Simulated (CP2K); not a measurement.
# Energy of HfTe2 along an even scaling of the cell

System: HfTe2 (P-3m1, 3 atoms in the cell).
Method: Kohn-Sham DFT of a periodic cell, PBE, GTH-PBE with UZH-TZVP basis, no spin polarisation (CP2K 2026.2).

The 6 runs differ only in the geometry, by an even scaling of the cell at fixed fractional positions. The structure derives from a Materials Project entry.

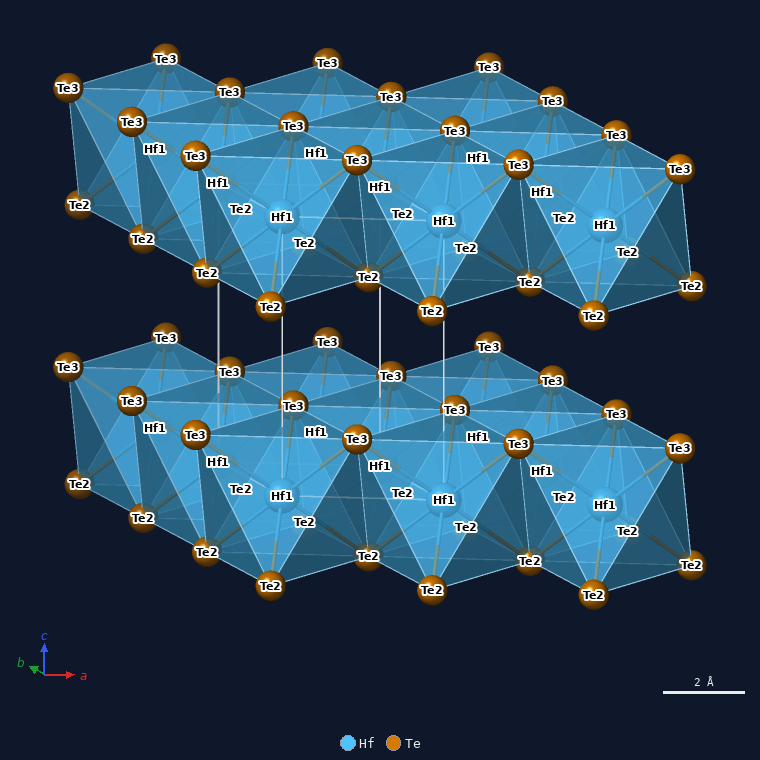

Figure 1. The structure of run 4 (polyhedral view of the cell of the calculation, repeated 2 × 2 × 1, seen slightly off an axis; polyhedra are completed across the faces of the cell; atoms are numbered from 1 in the order of the input).

### Input of run 4
```
&GLOBAL
  PROJECT hfte2_eos
  RUN_TYPE ENERGY_FORCE
  PRINT_LEVEL LOW
&END GLOBAL
&FORCE_EVAL
  METHOD QS
  STRESS_TENSOR ANALYTICAL
  &DFT
    BASIS_SET_FILE_NAME BASIS_MOLOPT_UZH
    POTENTIAL_FILE_NAME POTENTIAL_UZH
    WFN_RESTART_FILE_NAME previous-RESTART.kp
    &MGRID
      CUTOFF 450
      REL_CUTOFF 60
      NGRIDS 5
    &END MGRID
    &QS
      METHOD GPW
      EPS_DEFAULT 1.0E-10
    &END QS
    &KPOINTS
      SCHEME MONKHORST-PACK 8 8 4
      GAMMA_CENTERED T
      SYMMETRY T
      SYMMETRY_BACKEND SPGLIB
    &END KPOINTS
    &SCF
      SCF_GUESS RESTART
      EPS_SCF 1.0E-6
      MAX_SCF 100
      ADDED_MOS 15
      CHOLESKY OFF
      EPS_EIGVAL 1.0E-7
      &DIAGONALIZATION ON
        ALGORITHM STANDARD
      &END DIAGONALIZATION
      &MIXING ON
        METHOD BROYDEN_MIXING
        ALPHA 0.4
        BETA 1.5
        NBUFFER 8
      &END MIXING
      &SMEAR ON
        METHOD FERMI_DIRAC
        ELECTRONIC_TEMPERATURE [K] 580.226
      &END SMEAR
    &END SCF
    &XC
      &XC_FUNCTIONAL
        &GGA_X_PBE
        &END GGA_X_PBE
        &GGA_C_PBE
        &END GGA_C_PBE
      &END XC_FUNCTIONAL
    &END XC
    &PRINT
      &KPOINTS ON
      &END KPOINTS
      &MULLIKEN ON
      &END MULLIKEN
      &MO ON
        ENERGIES T
        OCCUPATION_NUMBERS T
        &EACH
          QS_SCF 0
        &END EACH
        ADD_LAST NUMERIC
      &END MO
    &END PRINT
  &END DFT
  &SUBSYS
    &CELL
      A 4.0188406590 0.0000000000 0.0000000000
      B -2.0094203295 3.4804181045 0.0000000000
      C 0.0000000000 0.0000000000 7.0789360057
      PERIODIC XYZ
    &END CELL
    &COORD
      Hf  0.0000000000 0.0000000000 0.0000000000
      Te  2.0094203297 1.1601393681 5.3283105302
      Te  -0.0000000002 2.3202787364 1.7506254755
    &END COORD
    &KIND Hf
      BASIS_SET TZVP-MOLOPT-PBE-GTH-q12
      POTENTIAL GTH-PBE-q12
    &END KIND
    &KIND Te
      BASIS_SET TZVP-MOLOPT-PBE-GTH-q6
      POTENTIAL GTH-PBE-q6
    &END KIND
    &PRINT
      &ATOMIC_COORDINATES ON
      &END ATOMIC_COORDINATES
      &CELL ON
      &END CELL
      &SYMMETRY ON
      &END SYMMETRY
    &END PRINT
  &END SUBSYS
  &PRINT
    &FORCES ON
    &END FORCES
    &STRESS_TENSOR ON
    &END STRESS_TENSOR
  &END PRINT
&END FORCE_EVAL
```

Command:
```bash
OMP_NUM_THREADS=1 cp2k.psmp -i hfte2_eos.inp -o hfte2_eos.out
```

Lattice vectors (Å) and fractional positions of run 4:
```
   4.018841    0.000000    0.000000
  -2.009420    3.480418    0.000000
   0.000000    0.000000    7.078936
Hf  0.000000  0.000000  0.000000
Te  0.666667  0.333333  0.752699
Te  0.333333  0.666667  0.247301
```

Run 2 differs from it as follows:
```diff
-      A 4.0188406590 0.0000000000 0.0000000000
-      B -2.0094203295 3.4804181045 0.0000000000
-      C 0.0000000000 0.0000000000 7.0789360057
+      A 3.9384421845 0.0000000000 0.0000000000
+      B -1.9692210923 3.4107909831 0.0000000000
+      C 0.0000000000 0.0000000000 6.9373191306
-      Te  2.0094203297 1.1601393681 5.3283105302
-      Te  -0.0000000002 2.3202787364 1.7506254755
+      Te  1.9692210924 1.1369303276 5.2217156003
+      Te  -0.0000000002 2.2738606555 1.7156035303
```

### Results, with one run withheld

| run | volume per atom (Å³) | free energy per atom, from the lowest run given (meV) | pressure (GPa) |
| --- | --- | --- | --- |
| 1 | 30.416 | 35.86 | 5.18 |
| 2 | 31.063 | ? | ? |
| 3 | 31.711 | 6.75 | 2.13 |
| 4 | 33.005 | 0.00 | −0.37 |
| 5 | 33.652 | 3.68 | −1.43 |
| 6 | 34.299 | 11.43 | −2.39 |

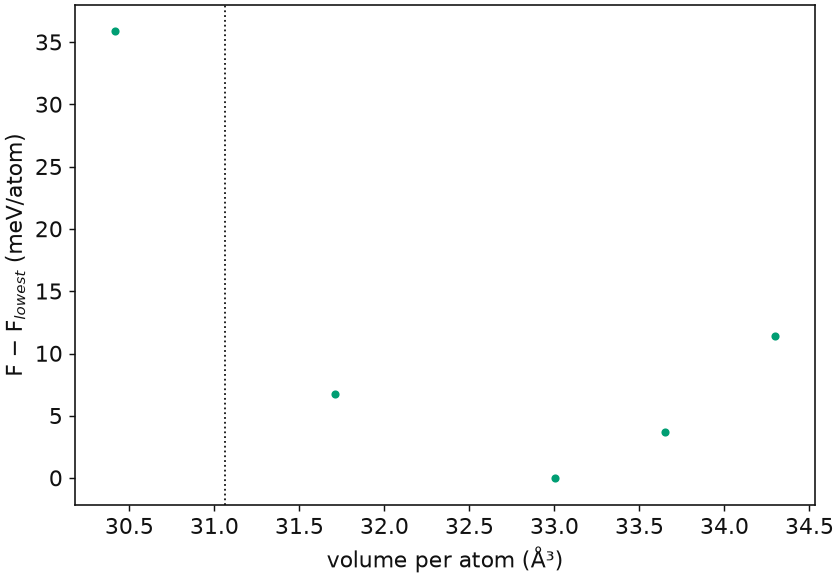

Figure 2. Free energy per atom of the runs given; the dotted line marks run 2.

Estimate the energy of run 2 from the others.

A cubic polynomial in V^(−2/3) (the Birch–Murnaghan form), fitted to the 5 runs given, misses them by at most 0.01 meV per atom. With x = V^(−2/3) − 0.09806 Å⁻², it reads F = 0.066871 + 1309.2 x + 1.4218e+06 x² + 1.5403e+06 x³ (meV per atom). At run 2 it gives 18.22 meV per atom, and the run itself gives 18.22. The slope of the fit gives a pressure −dF/dV of 3.58 GPa there, and the run prints 3.58 GPa. The fit has its minimum at 32.797 Å³ per atom, where V d²F/dV² gives 58.7 GPa. Cell shape and fractional positions are held, so this is the stiffness under even scaling; the relaxed bulk modulus wasn't computed and can be far lower in a crystal of layers, chains or molecules like this one.

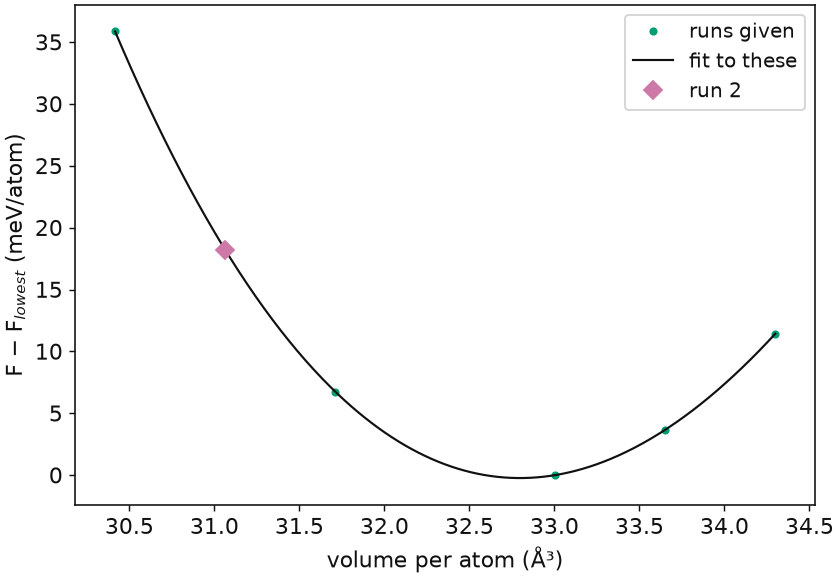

Figure 3. The fit and the withheld run.

### Some lines of the output (run 2)
```
[...]
 CELL| Volume [angstrom^3]:                                            93.190417
 CELL_REF| Volume [angstrom^3]:                                        93.190417
                        Smear method:                                FERMI_DIRAC
  Step     Update method      Time    Convergence         Total energy    Change
  Fermi energy:                                                 0.20188084718982
  Total energy:                                               -65.70984943061227
  Total energy (extrapolated to T->0):                        -65.70974512145209
 MO| E(Fermi):            0.201881 a.u.          5.493457 eV
 MO| Band gap:            0.128829 a.u.          3.505609 eV
 MO| Band gap:            0.137676 a.u.          3.746355 eV
 MO| Band gap:            0.116153 a.u.          3.160680 eV
 MO| Band gap:            0.101797 a.u.          2.770031 eV
 MO| Band gap:            0.106321 a.u.          2.893137 eV
```

Notes: Spin–orbit coupling is left out, which matters for Hf.

Time and hardware: 6 timed runs behind this (PBE single point; inputs of 3 atoms) took 12 to 15 s of wall time each (median 13 s), on one thread of AMD EPYC 9R45 (Zen 5). The hosts were shared with other jobs, which can slow a run.
